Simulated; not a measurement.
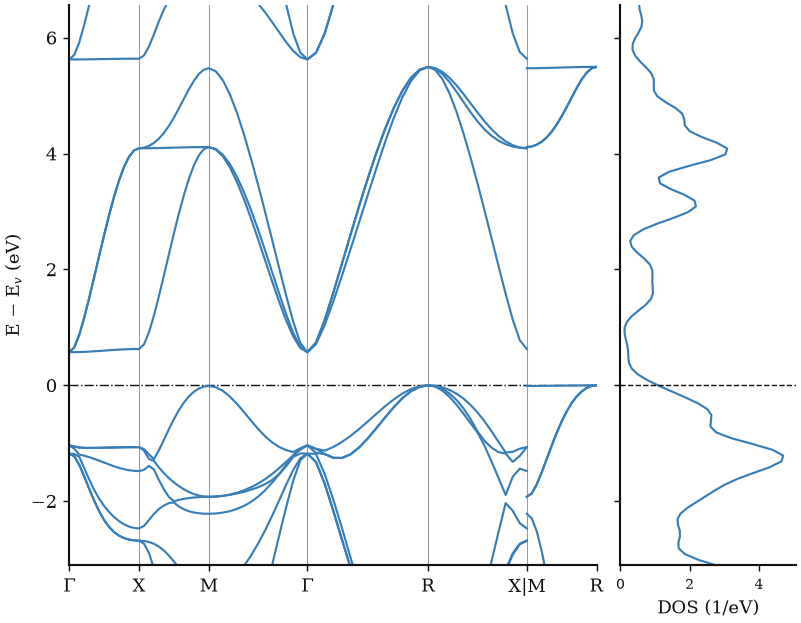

Band structure and density of states. Energies are counted from the top of the valence band. The DOS curve is built from the levels of the k mesh with Gaussians 0.55 eV wide, which also blur the band edges; ripples of that width can come from the mesh.

### What lattice type does the k path imply?

A simple cubic lattice: the path Γ–X–M–Γ–R–X|M–R runs through the special points of its Brillouin zone.

System: WO₃, space group Pm-3m, 4 atoms in the cell; cubic a = 3.806 Å.

Level of theory: PBEsol, built-in PAW, no spin polarisation, no spin-orbit coupling, 7×7×7 k mesh, 420 eV cutoff, Fermi-Dirac smearing of 0.05 eV.

### Read off the fundamental gap and say whether it is direct.

The material is gapped. The gap along this path is 0.57 eV and indirect, from the valence-band top at R to the conduction-band bottom at Γ; the smallest direct gap is 1.61 eV, at Γ. At X the lowest conduction band lies only 0.06 eV higher. At M the top valence band lies only 0.01 eV lower.

### What are the direct gaps at M, Γ and R?

The direct gaps are 4.12 eV at M, 1.61 eV at Γ and 5.50 eV at R.

### How much do the top valence band and the lowest conduction band disperse along the path?

The top valence band spans 1.3 eV and the lowest conduction band 4.9 eV.

Spin-orbit coupling is left out, which matters for W. The PAW data sets were made with another functional. LDA, GGA and most meta-GGA functionals understate gaps. The usual form of WO3 is monoclinic.

Cost: the PBEsol band structure behind this (4 atoms in its input) took 10 s (wall time) on 2 threads of Intel Xeon at 2.5 GHz (Skylake/Cascade Lake), with a peak memory of 0.35 GiB. Launch command: `dft run input.yaml --threads 2 --pin off --max-ram 5632MiB --backend cpu --events-out ev --progress --plain --runs-dir out`. The host was shared, and the program was a development build.
